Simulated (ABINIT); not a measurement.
# Dielectric calculation of BaO₂ (part 3 of 3)

BaO₂ (I4/mmm, 3 atoms in the cell); Kohn-Sham DFT of a periodic cell, LDA, spin-orbit coupling, JTH PAW LDA v2.0, no spin polarisation (ABINIT 10.8.3); cutoff 489.81 eV, 4×4×4 k-mesh, fixed occupations. The structure derives from an entry of the Crystallography Open Database.

Geometry of the input (Å; fractional positions):
```
-1.9008  1.9008  3.3893
1.9008  -1.9008  3.3893
1.9008  1.9008  -3.3893
Ba 0.0000  0.0000  0.0000
O  0.6093  0.6093  -0.0000
O  0.3907  0.3907  0.0000
```

File anaddb.abo, continued:
```
 anaddb : Zero the imaginary part of the Dynamical Matrix at Gamma,
   and impose the ASR on the effective charges

 The violation of the charge neutrality conditions
 by the effective charges is as follows :
    atom        electric field
 displacement     direction
       1               1        0.015915        0.000000
       1               2        0.000000        0.000000
       1               3       -0.000000        0.000000
       2               1       -0.000000        0.000000
       2               2        0.015915        0.000000
       2               3        0.000000        0.000000
       3               1       -0.000000        0.000000
       3               2        0.000000        0.000000
       3               3        0.009277        0.000000

 Effective charge tensors after
 imposition of the charge neutrality (if requested by user),
 and eventual restriction to some part :
   atom    displacement
         1         1    2.881210E+00    4.111823E-16    9.801983E-16
         1         2    1.151228E-16    2.881210E+00    3.880793E-16
         1         3   -1.173928E-16    1.173928E-16    2.847603E+00
         2         1   -1.440605E+00    1.498899E-10   -9.341883E-16
         2         2   -1.498906E-10   -1.440605E+00    2.026406E-15
         2         3   -6.705572E-16    3.775740E-16   -1.423802E+00
         3         1   -1.440605E+00   -1.498903E-10   -4.600990E-17
         3         2    1.498905E-10   -1.440605E+00   -2.414486E-15
         3         3    7.879500E-16   -4.949668E-16   -1.423802E+00
 Now, the imaginary part of the dynamical matrix is zeroed

================================================================================

 anaddb : the run completed successfully.
```

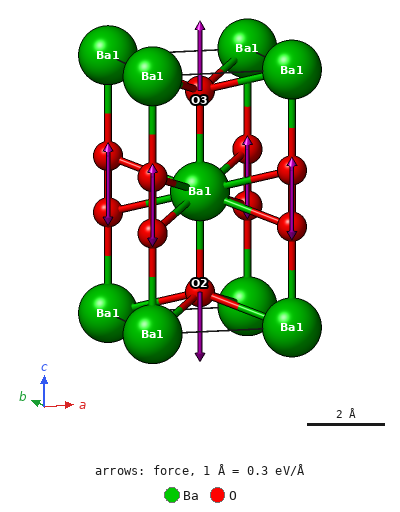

Figure 1. Forces on the atoms as pink arrows (ball-and-stick view of the cell 2 times as large as that of the calculation, set on its symmetry axes, seen slightly off an axis; atoms are numbered from 1 in the order of the input). The largest act on O2, O3 (0.56 eV/Å). 

Cost: the ABINIT run behind this (3 atoms in its input) took 9.3 min (wall time) on one thread of Intel Xeon Platinum 8488C (Sapphire Rapids). The host was shared with other jobs, which can slow a run.
